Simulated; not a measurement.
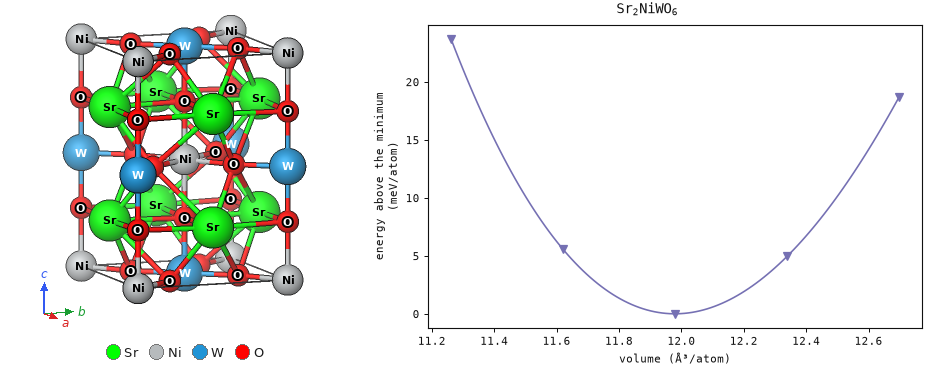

The plot gives the computed energy above the minimum against volume for Sr₂NiWO₆, space group I4/m (No. 87). The conventional cell is drawn beside the plot.

The given structure:
```
Sr Ni W O
1.0
    -2.75346    2.75346    3.95038
     2.75346   -2.75346    3.95038
     2.75346    2.75346   -3.95038
Sr Ni W O
2 1 1 6
Direct
  0.75000 0.25000 0.50000
  0.25000 0.75000 0.50000
  0.00000 0.00000 0.00000
  0.50000 0.50000 0.00000
  0.21874 0.29487 0.51361
  0.29487 0.78126 0.07613
  0.78126 0.70513 0.48639
  0.70513 0.21874 0.92387
  0.25690 0.25690 0.00000
  0.74310 0.74310 0.00000
```

Computed with an electronic-structure code: third-order Birch-Murnaghan fit to density functional energies at scaled volumes of the given relaxed cell, shape and atoms relaxed at each volume (as far as symmetry leaves them free); energies count from the fitted minimum; plane waves with PAW datasets, Γ-centred k mesh. Level: PBEsol, collinear spin. The state reached is ferromagnetic.

- wave cutoff: 420 eV
- k mesh: 8×8×8
- occupations: Gaussian
- smearing width: 0.02 eV

From this curve and the settings, what does the calculation give for the pressure, largest moment and gap on the k mesh at the same points?

The pressure falls from 11.25 GPa at volume 11.261 Å³/atom to −7.87 GPa at 12.699 Å³/atom, and changes sign near 11.98 Å³/atom. The largest moment rises from 1.54 μB at volume 11.261 Å³/atom to 1.57 μB at 12.699 Å³/atom. The gap on the k mesh stays open and runs from 0.631 eV at volume 11.261 Å³/atom to 0.864 eV at 12.699 Å³/atom.

```json
{"volume (Å³/atom)": "11.261", "pressure (GPa)": "11.25", "largest moment (μB)": "1.54", "gap on the k mesh (eV)": "0.631"}
{"volume (Å³/atom)": "11.621", "pressure (GPa)": "5.13", "largest moment (μB)": "1.55", "gap on the k mesh (eV)": "0.721"}
{"volume (Å³/atom)": "11.980", "pressure (GPa)": "-0.01", "largest moment (μB)": "1.56", "gap on the k mesh (eV)": "0.791"}
{"volume (Å³/atom)": "12.339", "pressure (GPa)": "-4.30", "largest moment (μB)": "1.57", "gap on the k mesh (eV)": "0.849"}
{"volume (Å³/atom)": "12.699", "pressure (GPa)": "-7.87", "largest moment (μB)": "1.57", "gap on the k mesh (eV)": "0.864"}
```

Keep in mind: a crossing between the sampled k points may be missed; another magnetic order may lie lower.

Wall time of the runs with 10 atoms in the input, where recorded: PBEsol fixed-volume relaxation (3 runs), 2.2 to 3 min each; PBEsol cell relaxation, 4.7 min. They ran on 2 threads of Intel Xeon Platinum 8488C (Sapphire Rapids). Launch command: `dft run input.yaml --threads 2 --pin off --max-ram 5120MiB --backend cpu --events-out ev --progress --plain --runs-dir out`. The times give a sense of scale, and aren't a controlled comparison. The hosts were shared, and the program was a development build.
